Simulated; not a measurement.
# Geometry relaxation, with input and output: Ge$_{48}$N (part 4 of 4)

Continued. System: Ge$_{48}$N (defect cell, 49 atoms in the cell). Method: DFT PBE, scalar-relativistic, plane waves, PAW, spin-polarised; cutoff 420 eV, 2×2×2 k-mesh, Gaussian smearing of 0.05 eV, collinear spins. The structure derives from a Materials Project entry.

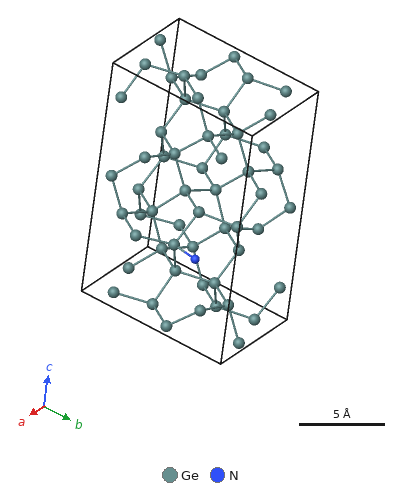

**Figure 1.** The geometry at step 8 of the log (ball-and-stick view of the cell of the calculation, seen slightly off an axis).

Trajectory as extended XYZ, continued:
```
49
Lattice="-5.9964 3.4620 6.5994 5.9964 -3.4620 6.5994 5.9964 10.3860 -6.5994" Properties=species:S:1:pos:R:3:forces:R:3 step=6 energy=-206539.01570
Ge   -2.0004    1.1502    7.0052    0.0112   0.0373  -0.0003
Ge    3.9387   -2.3339    7.0307    0.0073  -0.0113  -0.0150
Ge    2.0519    1.1157    0.4288   -0.0340   0.0004  -0.0098
Ge    1.9578    1.2026    7.0110    0.0291  -0.0502  -0.0218
Ge   -0.0149    4.6178    0.4230   -0.0178   0.0217  -0.0313
Ge    0.1728    4.5039    6.7007   -0.0881   0.0488  -0.1881
Ge    3.9369    4.6306    7.0167    0.0461  -0.0204  -0.0374
Ge    4.0579    4.5890    0.4391   -0.0162   0.0260  -0.0207
Ge    7.9907    4.6125    0.4123   -0.0169  -0.0153  -0.0003
Ge    1.9884    8.1369    0.4398    0.0107   0.0067  -0.0166
Ge    6.0024    8.0887    0.4161   -0.0101  -0.0064   0.0038
Ge   -0.0052   11.5325    0.4187   -0.0001   0.0080  -0.0008
Ge    1.9869   -1.1760    3.7263    0.0319   0.0113  -0.0145
Ge    1.9903   -1.1231   10.3071    0.0075  -0.0051  -0.0229
Ge   -0.0062    2.2546    3.5572    0.0821   0.0028  -0.0342
Ge   -0.0338    2.2108   10.5025    0.1094  -0.0235  -0.0179
Ge   -2.0140    5.7760    3.7454    0.0519  -0.0227  -0.0177
Ge    4.0583    2.2704    3.6733   -0.0623   0.0315   0.0452
Ge    8.0771    2.3909    3.9217    0.0032  -0.0354  -0.0521
Ge    2.0482    5.8074    3.5704    0.0280  -0.0624  -0.0360
Ge    6.0086    5.7859    3.7325    0.0091  -0.0184  -0.0193
Ge   -0.0370    9.2172    3.7121    0.0169   0.0019  -0.0212
Ge    4.0023    9.2356    3.7184    0.0090   0.0075  -0.0142
Ge    4.0008    9.2335   -2.8823   -0.0034  -0.0197  -0.0043
Ge   -2.0565    1.1332    2.8592    0.0008  -0.0074   0.0213
Ge   -1.9992    1.1592    9.4846   -0.0082   0.0155   0.0007
Ge    1.9597    1.1965    9.4822   -0.0020  -0.0233   0.0351
Ge    2.0494    1.1135    2.8608   -0.0320   0.0057   0.0223
Ge    6.1760    1.0631    3.2098   -0.1243   0.0763   0.2452
Ge   -0.0094    4.6295    2.8742   -0.0289  -0.0009   0.0346
Ge    4.0562    4.5887    2.8702   -0.0158   0.0303   0.0166
Ge   -2.0633    8.0877    2.8873    0.0759  -0.0187   0.0205
Ge    1.9897    8.1435    2.8680    0.0171  -0.0028   0.0155
Ge    7.9951    4.6186    2.8921   -0.0221  -0.0368   0.0040
Ge    5.9876    8.0662   -3.7177    0.0047   0.0127   0.0016
Ge    5.9979    8.0846    2.8793   -0.0041  -0.0044   0.0079
Ge   -4.0057    2.2871    6.1683    0.0244   0.0040   0.0106
Ge    1.9941   -1.1174    6.1869    0.0064  -0.0135   0.0195
Ge    5.9897   -1.2155    6.3260    0.0680   0.0019   0.0299
Ge   -0.0345    2.1985    5.9762    0.0761   0.0028   0.0831
Ge    3.9835    2.3176    6.1563    0.0453  -0.0175   0.0166
Ge   -1.9316    5.7323    6.2292   -0.0688   0.0383  -0.0479
Ge    2.0655    5.8452    5.9918    0.0516  -0.0621   0.0434
Ge    2.0448    5.8010   -0.2579    0.0338  -0.0700   0.0247
Ge    6.0085    5.7883   -0.4268    0.0075  -0.0297   0.0105
Ge    5.9642    5.7588    6.1929    0.0100  -0.0049   0.0173
Ge    3.9985    9.2266   -0.4198    0.0116   0.0111   0.0065
Ge    3.9975    9.2250    6.1803   -0.0041  -0.0095   0.0108
N     0.9785    4.0528    8.2586   -0.3276   0.1898  -0.1029
49
Lattice="-5.9964 3.4620 6.5994 5.9964 -3.4620 6.5994 5.9964 10.3860 -6.5994" Properties=species:S:1:pos:R:3:forces:R:3 step=7 energy=-206539.11123
Ge   -1.9794    1.1579    7.0092    0.0020   0.0079  -0.0089
Ge    3.9502   -2.3502    7.0348    0.0012   0.0194  -0.0191
Ge    2.0417    1.1072    0.4333   -0.0042   0.0088  -0.0277
Ge    1.9643    1.1882    7.0165    0.0229  -0.0171  -0.0123
Ge   -0.0054    4.6152    0.4236    0.0065  -0.0024  -0.0330
Ge    0.0971    4.5513    6.6416   -0.0724   0.0500  -0.0232
Ge    3.9498    4.6288    7.0152    0.0239  -0.0199  -0.0111
Ge    4.0599    4.6023    0.4356   -0.0082  -0.0079  -0.0292
Ge    7.9975    4.5913    0.4095   -0.0015   0.0002  -0.0077
Ge    2.0079    8.1357    0.4360   -0.0146  -0.0063  -0.0165
Ge    6.0118    8.0761    0.4175   -0.0080   0.0074  -0.0082
Ge    0.0096   11.5275    0.4188   -0.0104   0.0038  -0.0097
Ge    2.0049   -1.1811    3.7323    0.0146  -0.0046  -0.0074
Ge    2.0032   -1.1314   10.3054   -0.0123  -0.0046  -0.0083
Ge   -0.0004    2.2480    3.5676    0.0159  -0.0015  -0.0403
Ge   -0.0119    2.2253   10.5024    0.0482  -0.0230  -0.0369
Ge   -2.0105    5.7758    3.7156   -0.0143   0.0100  -0.0037
Ge    4.0024    2.3039    3.7105    0.0038  -0.0044   0.0566
Ge    8.0691    2.3658    3.9087    0.0269  -0.0228  -0.0544
Ge    2.0529    5.8038    3.5699    0.0049  -0.0126  -0.0350
Ge    6.0222    5.7755    3.7324    0.0111  -0.0022  -0.0068
Ge   -0.0185    9.2133    3.7055   -0.0045   0.0169  -0.0074
Ge    4.0204    9.2370    3.7184   -0.0027   0.0036  -0.0120
Ge    4.0064    9.2140   -2.8816   -0.0025   0.0005  -0.0081
Ge   -2.0454    1.1168    2.8657    0.0010   0.0171   0.0138
Ge   -1.9765    1.1642    9.4899   -0.0053  -0.0023   0.0068
Ge    1.9631    1.1878    9.4836    0.0255  -0.0096   0.0094
Ge    2.0410    1.1057    2.8648   -0.0010   0.0138   0.0285
Ge    6.0996    1.1028    3.2543   -0.0862   0.0411   0.0453
Ge   -0.0029    4.6205    2.8753    0.0047  -0.0046   0.0354
Ge    4.0592    4.6012    2.8669   -0.0121   0.0014   0.0276
Ge   -2.0484    8.0902    2.8827    0.0377  -0.0210   0.0117
Ge    2.0103    8.1405    2.8662   -0.0153  -0.0137   0.0158
Ge    8.0003    4.5959    2.8902   -0.0038  -0.0067   0.0107
Ge    6.0046    8.0644   -3.7166   -0.0081   0.0048   0.0083
Ge    6.0106    8.0749    2.8814   -0.0073   0.0050   0.0111
Ge   -3.9901    2.2817    6.1679    0.0088  -0.0071   0.0052
Ge    2.0063   -1.1311    6.1944   -0.0181  -0.0054   0.0063
Ge    5.9939   -1.2187    6.3280    0.0141   0.0040   0.0333
Ge   -0.0139    2.2129    5.9906    0.0458  -0.0097   0.0591
Ge    3.9862    2.3136    6.1836   -0.0112   0.0116   0.0062
Ge   -1.9931    5.7668    6.1893    0.0079  -0.0045  -0.0622
Ge    2.0662    5.8218    5.9943    0.0343  -0.0309   0.0451
Ge    2.0508    5.7997   -0.2673    0.0052  -0.0148   0.0373
Ge    6.0223    5.7768   -0.4319    0.0103  -0.0102   0.0065
Ge    5.9792    5.7529    6.1944   -0.0028   0.0132   0.0069
Ge    4.0172    9.2319   -0.4178   -0.0010   0.0008   0.0089
Ge    4.0049    9.2092    6.1818   -0.0031   0.0009   0.0115
N     0.8044    4.1509    8.2486   -0.0470   0.0286  -0.0183
49
Lattice="-5.9964 3.4620 6.5994 5.9964 -3.4620 6.5994 5.9964 10.3860 -6.5994" Properties=species:S:1:pos:R:3:forces:R:3 step=8 energy=-206539.11782
Ge   -1.9708    1.1576    7.0080    0.0096  -0.0058  -0.0071
Ge    3.9464   -2.3451    7.0318    0.0118  -0.0013  -0.0043
Ge    2.0423    1.1064    0.4313   -0.0056  -0.0034  -0.0119
Ge    1.9734    1.1749    7.0163   -0.0019  -0.0121   0.0039
Ge    0.0056    4.6081    0.4227    0.0028   0.0038  -0.0067
Ge    0.0708    4.5695    6.6248    0.0613   0.0378   0.1518
Ge    3.9623    4.6234    7.0194   -0.0074   0.0115  -0.0176
Ge    4.0605    4.5976    0.4337    0.0073   0.0082   0.0044
Ge    8.0014    4.5798    0.4101    0.0045  -0.0083  -0.0064
Ge    2.0019    8.1348    0.4339    0.0126   0.0020   0.0015
Ge    6.0038    8.0711    0.4175    0.0001   0.0025  -0.0021
Ge    0.0068   11.5325    0.4174    0.0018  -0.0053  -0.0033
Ge    2.0105   -1.1840    3.7259    0.0046   0.0024  -0.0007
Ge    1.9963   -1.1402   10.3098   -0.0014   0.0148  -0.0086
Ge    0.0011    2.2404    3.5703   -0.0057   0.0185   0.0068
Ge    0.0000    2.2210   10.4934    0.0220  -0.0213  -0.0285
Ge   -2.0053    5.7701    3.6986    0.0007   0.0052  -0.0107
Ge    3.9811    2.3156    3.7383    0.0258  -0.0287   0.0253
Ge    8.0750    2.3433    3.9001   -0.0403   0.0115   0.0317
Ge    2.0578    5.8022    3.5690   -0.0031   0.0021   0.0272
Ge    6.0276    5.7694    3.7277   -0.0001  -0.0041   0.0004
Ge   -0.0159    9.2225    3.7106    0.0001  -0.0063   0.0025
Ge    4.0148    9.2340    3.7177   -0.0082  -0.0054  -0.0048
Ge    4.0017    9.2146   -2.8834   -0.0032  -0.0012   0.0023
Ge   -2.0489    1.1196    2.8657    0.0081  -0.0035   0.0060
Ge   -1.9699    1.1601    9.4892   -0.0027  -0.0126   0.0007
Ge    1.9744    1.1752    9.4807   -0.0249  -0.0031   0.0054
Ge    2.0426    1.1062    2.8661   -0.0057  -0.0029   0.0125
Ge    6.0675    1.1123    3.2768    0.0271   0.0701  -0.0695
Ge    0.0070    4.6113    2.8782    0.0017  -0.0022   0.0037
Ge    4.0597    4.5986    2.8683    0.0102   0.0079  -0.0064
Ge   -2.0318    8.0844    2.8827   -0.0032   0.0066  -0.0048
Ge    2.0029    8.1382    2.8665    0.0123  -0.0008  -0.0036
Ge    8.0028    4.5814    2.8910    0.0048  -0.0238   0.0098
Ge    6.0027    8.0708   -3.7176   -0.0002  -0.0041   0.0033
Ge    6.0038    8.0706    2.8820    0.0015   0.0044   0.0009
Ge   -3.9854    2.2778    6.1721    0.0033   0.0027   0.0027
Ge    1.9966   -1.1405    6.1878   -0.0028   0.0129   0.0076
Ge    5.9958   -1.2235    6.3261   -0.0053   0.0160  -0.0147
Ge    0.0016    2.2162    6.0007   -0.0070   0.0023   0.0556
Ge    3.9910    2.3080    6.2022   -0.0034   0.0149   0.0094
Ge   -2.0131    5.7765    6.1623    0.0189  -0.0285  -0.0194
Ge    2.0727    5.8063    6.0001   -0.0080  -0.0163  -0.0179
Ge    2.0570    5.7985   -0.2678   -0.0003   0.0032  -0.0304
Ge    6.0274    5.7697   -0.4269   -0.0003  -0.0035  -0.0011
Ge    5.9808    5.7597    6.1892   -0.0121  -0.0125   0.0056
Ge    4.0130    9.2314   -0.4182   -0.0067  -0.0033   0.0051
Ge    4.0008    9.2115    6.1827   -0.0039   0.0019  -0.0012
N     0.7943    4.2741    8.2537   -0.0893  -0.0433  -0.1041
49
Lattice="-5.9964 3.4620 6.5994 5.9964 -3.4620 6.5994 5.9964 10.3860 -6.5994" Properties=species:S:1:pos:R:3:forces:R:3 step=9 energy=-206539.12172
Ge   -1.9704    1.1582    7.0090    0.0019   0.0028   0.0018
Ge    3.9527   -2.3408    7.0318    0.0007  -0.0061   0.0067
Ge    2.0402    1.1096    0.4304    0.0025  -0.0050   0.0133
Ge    1.9754    1.1737    7.0189   -0.0185   0.0097  -0.0006
Ge    0.0080    4.6122    0.4218    0.0047  -0.0061   0.0037
Ge    0.0629    4.5825    6.6314    0.0269  -0.0482  -0.0393
Ge    3.9647    4.6272    7.0178   -0.0051  -0.0006  -0.0001
Ge    4.0624    4.5973    0.4321   -0.0021   0.0028  -0.0012
Ge    8.0043    4.5796    0.4094    0.0080   0.0130  -0.0036
Ge    2.0039    8.1332    0.4332    0.0023  -0.0036  -0.0009
Ge    6.0049    8.0714    0.4174    0.0032  -0.0021   0.0012
Ge    0.0081   11.5334    0.4173    0.0004   0.0002   0.0002
Ge    2.0125   -1.1816    3.7273    0.0011   0.0007  -0.0004
Ge    1.9985   -1.1386   10.3085    0.0050  -0.0037   0.0077
Ge    0.0031    2.2471    3.5829   -0.0065  -0.0114   0.0147
Ge    0.0033    2.2271   10.4835   -0.0106   0.0208   0.0305
Ge   -2.0055    5.7740    3.6910    0.0097  -0.0010  -0.0064
Ge    3.9813    2.3157    3.7460   -0.0201   0.0151  -0.0155
Ge    8.0693    2.3446    3.8962    0.0068   0.0031  -0.0058
Ge    2.0603    5.8005    3.5734   -0.0157   0.0017   0.0009
Ge    6.0302    5.7694    3.7281   -0.0012   0.0008  -0.0059
Ge   -0.0134    9.2229    3.7097   -0.0035   0.0009   0.0007
Ge    4.0147    9.2330    3.7175    0.0023   0.0044   0.0062
Ge    4.0029    9.2165   -2.8829    0.0009  -0.0010  -0.0052
Ge   -2.0427    1.1233    2.8679    0.0012  -0.0067  -0.0064
Ge   -1.9697    1.1591    9.4898    0.0055   0.0057   0.0013
Ge    1.9738    1.1749    9.4809   -0.0053   0.0039  -0.0030
Ge    2.0410    1.1100    2.8693    0.0013  -0.0048  -0.0117
Ge    6.0610    1.1227    3.2651    0.0425  -0.0706  -0.0004
Ge    0.0090    4.6138    2.8787    0.0037  -0.0086  -0.0038
Ge    4.0623    4.5981    2.8687   -0.0018   0.0012  -0.0006
Ge   -2.0313    8.0895    2.8806   -0.0086   0.0031   0.0101
Ge    2.0047    8.1351    2.8664    0.0025  -0.0031   0.0028
Ge    8.0051    4.5808    2.8910    0.0078   0.0180   0.0022
Ge    6.0044    8.0721   -3.7166    0.0012   0.0003   0.0007
Ge    6.0053    8.0714    2.8826    0.0033  -0.0010   0.0000
Ge   -3.9841    2.2801    6.1719    0.0008  -0.0003   0.0007
Ge    1.9985   -1.1395    6.1902    0.0047  -0.0034  -0.0083
Ge    5.9980   -1.2165    6.3169   -0.0046  -0.0079  -0.0089
Ge    0.0028    2.2252    6.0167    0.0004   0.0084  -0.0467
Ge    3.9911    2.3121    6.2085    0.0123  -0.0072   0.0046
Ge   -2.0158    5.7773    6.1534   -0.0209   0.0166   0.0113
Ge    2.0728    5.8047    6.0034   -0.0044   0.0148   0.0008
Ge    2.0596    5.7982   -0.2732   -0.0150   0.0033  -0.0014
Ge    6.0299    5.7693   -0.4275   -0.0016  -0.0006   0.0039
Ge    5.9824    5.7599    6.1902    0.0012   0.0051  -0.0045
Ge    4.0137    9.2319   -0.4174    0.0040   0.0066  -0.0064
Ge    4.0023    9.2146    6.1831    0.0016   0.0003   0.0041
N     0.7465    4.1783    8.2464   -0.0248   0.0401   0.0570
49
Lattice="-5.9964 3.4620 6.5994 5.9964 -3.4620 6.5994 5.9964 10.3860 -6.5994" Properties=species:S:1:pos:R:3:forces:R:3 step=10 energy=-206539.12322
Ge   -1.9673    1.1588    7.0089    0.0022   0.0035  -0.0032
Ge    3.9512   -2.3426    7.0326   -0.0006   0.0002  -0.0025
Ge    2.0432    1.1071    0.4316    0.0002   0.0025  -0.0040
Ge    1.9712    1.1754    7.0177    0.0032   0.0006   0.0023
Ge    0.0077    4.6095    0.4218    0.0007   0.0014   0.0034
Ge    0.0652    4.5774    6.6290    0.0061   0.0022   0.0049
Ge    3.9627    4.6275    7.0176    0.0020   0.0001   0.0034
Ge    4.0592    4.5990    0.4315   -0.0020   0.0009   0.0041
Ge    8.0047    4.5841    0.4091   -0.0003  -0.0012   0.0031
Ge    2.0044    8.1346    0.4331   -0.0012   0.0035   0.0008
Ge    6.0064    8.0726    0.4173    0.0009  -0.0013  -0.0008
Ge    0.0094   11.5326    0.4174    0.0004  -0.0011  -0.0002
Ge    2.0143   -1.1833    3.7263   -0.0016   0.0007  -0.0013
Ge    2.0003   -1.1384   10.3099   -0.0021   0.0015  -0.0011
Ge    0.0029    2.2424    3.5769    0.0002  -0.0021  -0.0026
Ge    0.0027    2.2252   10.4919   -0.0007  -0.0065   0.0013
Ge   -2.0054    5.7731    3.6894   -0.0029   0.0004   0.0074
Ge    3.9820    2.3164    3.7449    0.0015  -0.0036   0.0053
Ge    8.0691    2.3480    3.8952   -0.0001  -0.0026  -0.0003
Ge    2.0558    5.8008    3.5745    0.0037  -0.0023   0.0013
Ge    6.0280    5.7705    3.7264    0.0000   0.0019   0.0019
Ge   -0.0143    9.2221    3.7102    0.0009  -0.0008   0.0015
Ge    4.0158    9.2336    3.7179    0.0003  -0.0010  -0.0016
Ge    4.0049    9.2155   -2.8832    0.0004  -0.0004   0.0006
Ge   -2.0443    1.1205    2.8667   -0.0011  -0.0005   0.0023
Ge   -1.9668    1.1595    9.4899   -0.0007   0.0024   0.0017
Ge    1.9712    1.1759    9.4809    0.0023  -0.0001  -0.0024
Ge    2.0437    1.1075    2.8681    0.0005   0.0027   0.0044
Ge    6.0636    1.1162    3.2714   -0.0007   0.0055  -0.0018
Ge    0.0080    4.6103    2.8778   -0.0001   0.0017  -0.0027
Ge    4.0592    4.5993    2.8687   -0.0021   0.0008  -0.0042
Ge   -2.0332    8.0899    2.8816    0.0019   0.0006  -0.0040
Ge    2.0050    8.1353    2.8669   -0.0019   0.0019  -0.0012
Ge    8.0051    4.5851    2.8908    0.0000  -0.0007  -0.0034
Ge    6.0059    8.0708   -3.7167    0.0002  -0.0010  -0.0003
Ge    6.0067    8.0728    2.8827    0.0012  -0.0014   0.0002
Ge   -3.9822    2.2784    6.1727   -0.0019   0.0008   0.0017
Ge    1.9999   -1.1388    6.1885   -0.0021   0.0018   0.0022
Ge    5.9984   -1.2207    6.3226    0.0007  -0.0010   0.0028
Ge    0.0026    2.2247    6.0071   -0.0035  -0.0074  -0.0017
Ge    3.9911    2.3106    6.2095   -0.0054   0.0021  -0.0074
Ge   -2.0152    5.7784    6.1538   -0.0002  -0.0025  -0.0028
Ge    2.0710    5.8085    6.0047    0.0017  -0.0005  -0.0010
Ge    2.0558    5.8001   -0.2742    0.0036  -0.0020  -0.0005
Ge    6.0280    5.7703   -0.4265   -0.0002   0.0018  -0.0019
Ge    5.9816    5.7599    6.1890    0.0010  -0.0014  -0.0002
Ge    4.0153    9.2330   -0.4181   -0.0004  -0.0018   0.0021
Ge    4.0044    9.2143    6.1830    0.0009   0.0009   0.0000
N     0.7460    4.1904    8.2497   -0.0051   0.0007  -0.0056
```

Key numbers:

| quantity | value |
| --- | --- |
| outcome | converged |
| electrons treated | 677 |
| free energy | −206539.1232 eV |
| Fermi energy | 8.465 eV |
| net moment of the cell | 0.72 μB |
| integrated absolute moment | 0.81 μB |
| final volume | 1096.00 Å³ |
| largest force (length of the vector) at the end | 0.009 eV/Å |
| wall time | 15 min (CPU time 1.9 h) |
| peak memory | 12 GiB |

Notes on the run: starting moments were lost or changed.

Hardware: 8 threads of Arm Neoverse V2. The host was shared with other jobs. The program was a development build.
